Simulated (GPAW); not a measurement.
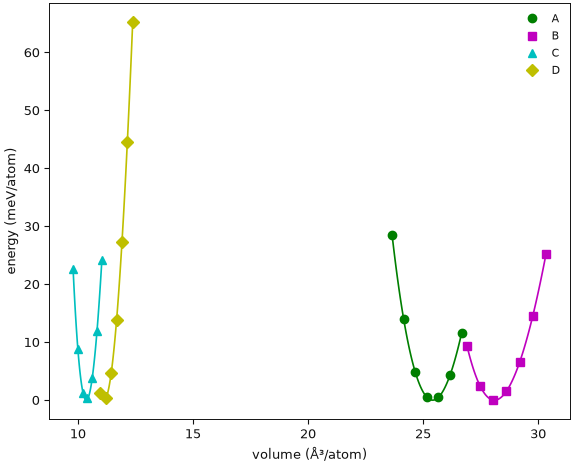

The plot gives the computed energy against volume, with one curve for each compound, for AlN, BP, GaSb and InP (all in space group F-43m (No. 216)). The labels are replaced by letters.

Computed with GPAW 26.7.0: PAW DFT in plane waves, on a grid or in atomic orbitals, no spin polarisation; energies at scaled volumes of the given cell, shape and fractions fixed, counted from the fit's minimum, third-order Birch-Murnaghan fit. Level: RPBE with D4.

| setting | value |
| --- | --- |
| occupations | Fermi–Dirac |
| smearing width | 0.05 eV |
| potentials | GPAW PAW data sets (gpaw data 1.2.1) |

> Which letter stands for which compound?

A: InP; B: GaSb; C: AlN; D: BP.

Run times: 4 timed runs behind this (RPBE+D4 equation of state; inputs of 2 atoms) needed 35 s to 2 min of wall time each, on one thread of various Arm Neoverse and Intel Xeon processors. The hosts were shared with other jobs, which can slow a run.
